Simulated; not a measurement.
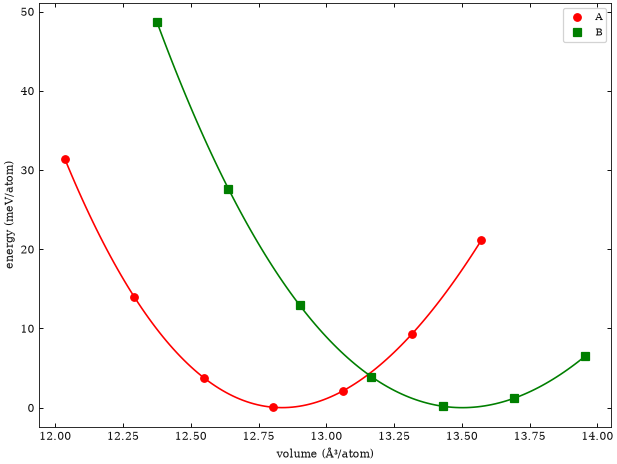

The figure compares two calculations of the energy against volume, each curve from its own zero. The first is for CoSi₂, space group Fm-3m (No. 225).

The cell holds 3 atoms.

Computed with an electronic-structure code: plane-wave DFT, collinear spins; energies at scaled volumes of the given cell, shape and fractions fixed, counted from the fit's minimum, third-order Birch-Murnaghan fit. Level: PBE, collinear spin.

k mesh 9×9×9; occupations Fermi–Dirac; smearing width 0.05 eV; potentials built-in PAW; wave cutoff 420 eV; density cutoff 1680 eV.

In the second, Co is replaced by Ni on all its sites, which gives Si₂Ni in the same structure.

> Which of A and B is the second calculation, and what did the change do?

B. The equilibrium volume rises from 12.84 to 13.50 Å³/atom (+5.1 %) and the bulk modulus falls from 178 to 144 GPa (−19 %).

V0 and the bulk modulus come from third-order Birch–Murnaghan fits.

Of two timed runs behind this (PBE equation of state; inputs of 3 atoms), the shorter took 36 s of wall time and the longer 48 s, on one thread of Intel Xeon at 2.3 GHz. The hosts were shared, so the times are rough. The program was a development build.
